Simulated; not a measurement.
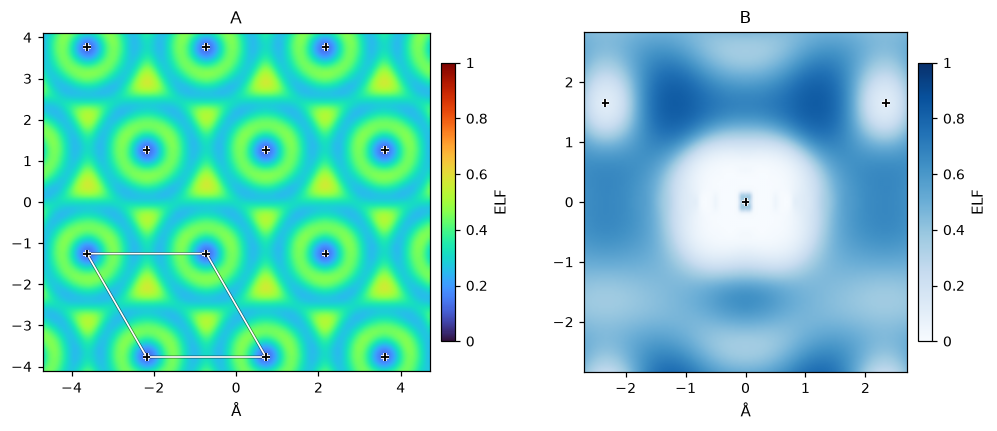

The ELF of 2 systems, each on a plane through atoms (crosses mark nuclei in the plane).

Computed with an electronic-structure code, Kohn-Sham DFT of a periodic cell, PBEsol, all-electron PAW datasets made for the crystal.

System 1: Ta, the (001) plane of the conventional cell. Space group P6₃/mmc; a cell that goes back to a database of computed crystals (as listed there, or changed since), not necessarily the ambient phase; computed pressure about −7 GPa in this cell.

```yaml
crystal:
  lattice:
    - [2.90037, 0.00000, 0.00000]
    - [-1.45019, 2.51180, 0.00000]
    - [0.00000, 0.00000, 5.16627]
  atoms:
    - { symbol: Ta, position: [0.33333, 0.66667, 0.25000] }
    - { symbol: Ta, position: [0.66667, 0.33333, 0.75000] }
```

System 2: TiAl, the (110) plane of the conventional cell. Space group P-6m2; a cell that goes back to a database of computed crystals (as listed there, or changed since), not necessarily the ambient phase; computed pressure about −3 GPa in this cell.

Match each panel to its system.

Panel A is system 1, Ta: the plane holds Ta. Ta–Ta (2.90 Å): the ELF is about 0.30 at the midpoint. Panel B is system 2, TiAl: the plane holds Ti and Al. Ti–Al (2.87 Å): the ELF is about 0.50 at the midpoint.

Run times: of two timed runs behind this (PBEsol band structure; inputs of 2 atoms), the shorter took 12 s of wall time and the longer 29 s, on one thread of Arm Neoverse V1 or Arm Neoverse V2. Launch command: `dft run input.yaml --threads 1 --pin off --max-ram 3072MiB --backend cpu --events-out ev --progress --plain --runs-dir out`. The hosts were shared, and the program was a development build.
